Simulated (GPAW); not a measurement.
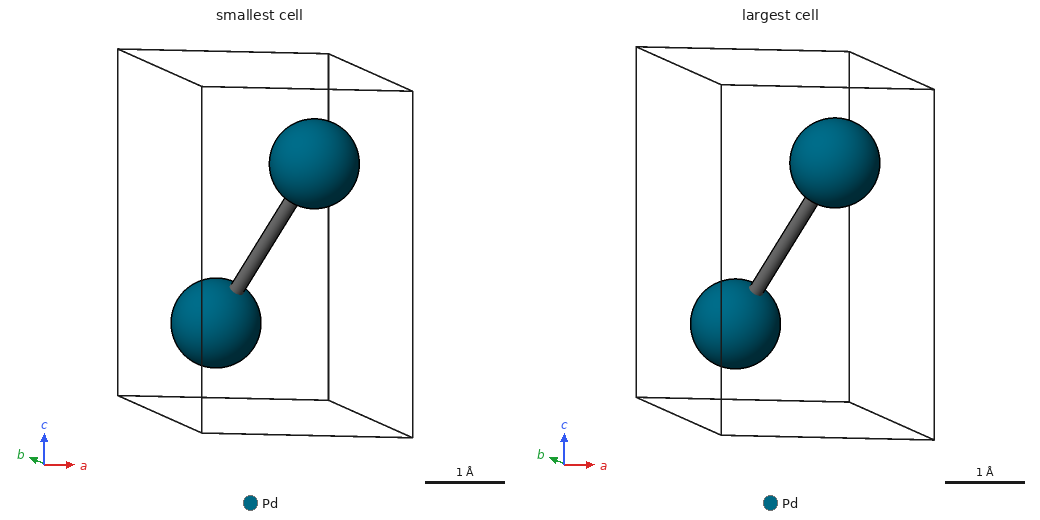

Pd, hexagonal close-packed (Mg type), space group P6₃/mmc (No. 194), relaxed (cell and atoms, zero pressure) with five choices of dispersion term on top of PBEsol; the smallest and the largest of the relaxed conventional cells are drawn to one scale (sticks follow a distance rule). The start was a structure listed in the Materials Project. This isn't the form of Pd at room conditions, which is fcc.

Alike in all runs: GPAW 26.7.0; functional PBEsol; potentials PAW data sets generated in the run's folder for this functional; cutoff 600 eV; k mesh 8 × 8 × 4 on the run's cell of 2 atoms; occupations fermi-dirac, width 0.05 eV; no spin polarisation; no spin-orbit coupling. All runs are metallic.

| level | volume (Å³/atom) | a (Å) | c (Å) |
| --- | --- | --- | --- |
| none | 14.67 | 2.730 | 4.546 |
| D4 | 14.46 | 2.717 | 4.524 |
| D3(BJ) | 14.18 | 2.699 | 4.494 |
| D3 | 14.23 | 2.702 | 4.501 |
| D3(BJ)-ATM | ? | ? | ? |

### Fill in the row of D3(BJ)-ATM.

Volume 14.30 Å³/atom; a 2.707 Å; c 4.508 Å. That is between D3 and D4 in volume.

### Order the levels by the relaxed volume, smallest first.

D3(BJ) (14.18 Å³/atom), D3 (14.23 Å³/atom), D3(BJ)-ATM (14.30 Å³/atom), D4 (14.46 Å³/atom), none (14.67 Å³/atom). Rows within a few tenths of a per cent can't be told apart.

Caveat: the grids may change between steps; pairwise dispersion terms can overbind metals strongly.

Cost: 5 timed runs behind this (inputs of 2 atoms) took 69 to 83 s of wall time each (median 79 s), on one thread of Arm Neoverse V1. Of these: PBEsol cell relaxation, 69 s; PBEsol+D4 cell relaxation, 73 s; PBEsol+D3(BJ) cell relaxation, 79 s; PBEsol+D3 cell relaxation, 81 s. This isn't a like-for-like benchmark. The hosts were shared with other jobs, which can slow a run.
